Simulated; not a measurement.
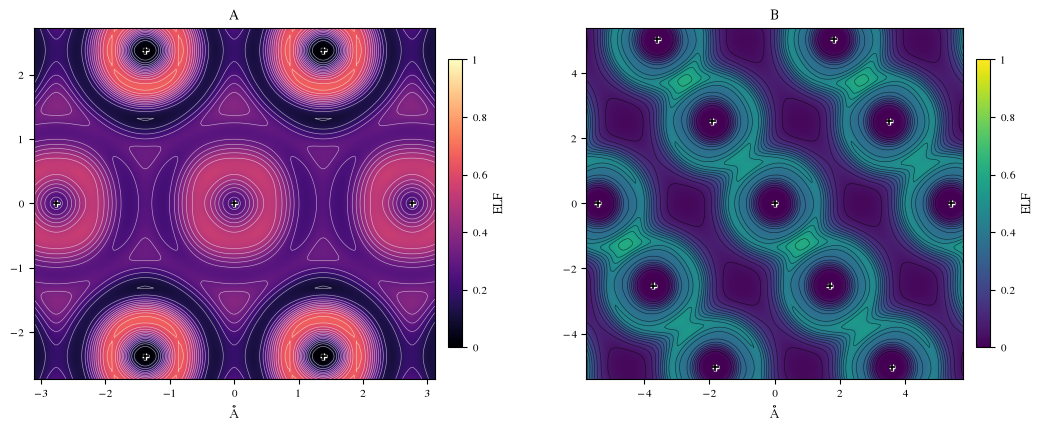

The electron localisation function of 2 systems, each on a plane through atoms (crosses mark nuclei in the plane).

Theory: Kohn-Sham DFT of a periodic cell, HSEsol, built-in PAW.

System 1: Sb, the (111) plane of the conventional cell. Space group P2₁/m; a cell that goes back to a database of computed crystals (as listed there, or changed since), not necessarily the ambient phase; computed pressure about −2 GPa in this cell.

```cif
data_structure
_symmetry_space_group_name_H-M 'P 1'
_symmetry_Int_Tables_number 1
_cell_length_a 3.1224
_cell_length_b 4.3475
_cell_length_c 4.4060
_cell_angle_alpha 90.000
_cell_angle_beta 90.506
_cell_angle_gamma 90.000
_cell_volume 59.81
loop_
_atom_site_label
_atom_site_type_symbol
_atom_site_fract_x
_atom_site_fract_y
_atom_site_fract_z
_atom_site_occupancy
Sb1 Sb 0.01139 0.25000 0.24117 1
Sb2 Sb 0.98861 0.75000 0.75883 1
```

System 2: TiPd, the (011) plane of the conventional cell. Space group P4/mmm; a cell that goes back to a database of computed crystals (as listed there, or changed since), not necessarily the ambient phase.

```
Pd Ti
1.0
     2.76477    0.00000    0.00000
     0.00000    2.76477    0.00000
     0.00000    0.00000    3.86487
Pd Ti
1 1
Direct
  0.50000 0.50000 0.50000
  0.00000 0.00000 0.00000
```

Which map belongs to which system?

Panel A is system 2, TiPd: the plane holds Pd and Ti. Ti–Pd (2.75 Å): the ELF is about 0.30 at the midpoint (no shared electron pair shows on this line). Panel B is system 1, Sb: the plane holds Sb. Sb–Sb (3.04 Å): the ELF peaks at about 0.60 between the atoms.

Wall times with 2 atoms in the input: HSEsol cell relaxation, 95 s on one NVIDIA H100 GPU, with 2 threads of AMD EPYC 7R13 (Zen 3); HSEsol band structure, 3.4 min on 2 threads of Intel Xeon Platinum 8259CL (Skylake/Cascade Lake). Launch command of the longer: `dft run input.yaml --threads 2 --pin off --max-ram 5632MiB --backend cpu --events-out ev --progress --plain --runs-dir out`. This isn't a like-for-like benchmark. The hosts were shared, so the times are rough. The program was a development build.
